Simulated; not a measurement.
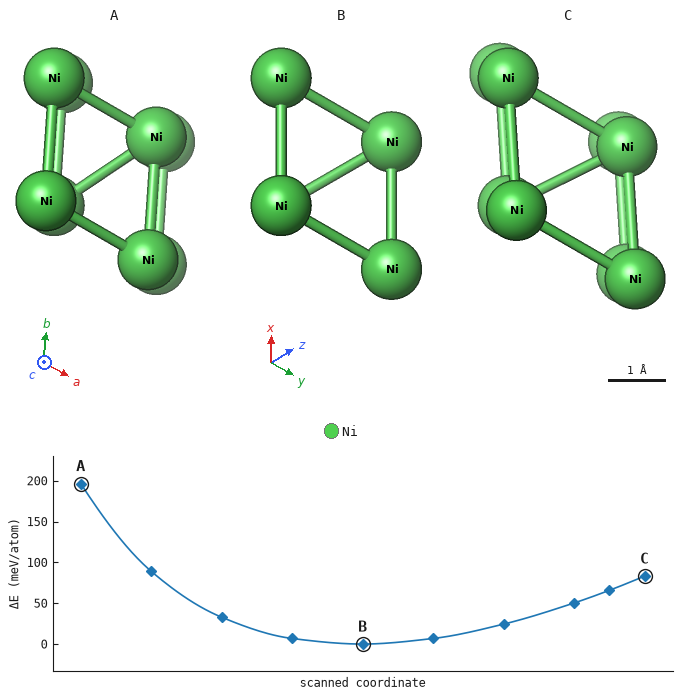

Frames of a one-coordinate scan of crystalline Ni (Im-3m). x, y and z are the Cartesian axes of the input. Style: ball-and-stick. Shown: the cell of the calculation, along the c axis.

Computed with DFT r2SCAN, scalar-relativistic, plane waves, PAW. Settings: plane-wave cutoff 500 eV; k-point mesh 24 × 24 × 24; occupations gaussian; smearing width 0.15 eV; collinear spin. Energies (free energies at the smearing named) are counted from the cell as listed in its source, which wasn't relaxed.

What is being scanned?

The cell is strained along y alone, with the atoms kept at their fractional coordinates. In the frames the strain is −0.15 (A), 0.00 (B), 0.15 (C). Of the computed points the lowest is at the strain 0.00, 0.0 meV/atom. At the ends of the scan the energy is 196.6 meV/atom (−0.15) and 83.2 meV/atom (0.15). The distortion takes the space group from Im-3m to I4/mmm. At the strain −0.15 the cell of the drawing goes a 2.397 → 2.283 Å, b 2.397 → 2.283 Å, c 2.397 → 2.283 Å, α 109.5° → 105.4°, β 109.5° → 118.0°, γ 109.5° → 105.4°.

Timing: 10 of the runs behind this (r2SCAN single point) took 41 to 73 s of wall time each (median 56 s), on one thread of Intel Xeon 6975P-C (Granite Rapids) or Intel Xeon at 2.5 GHz (Skylake/Cascade Lake). The hosts were shared, so the times are rough. The program was a development build.
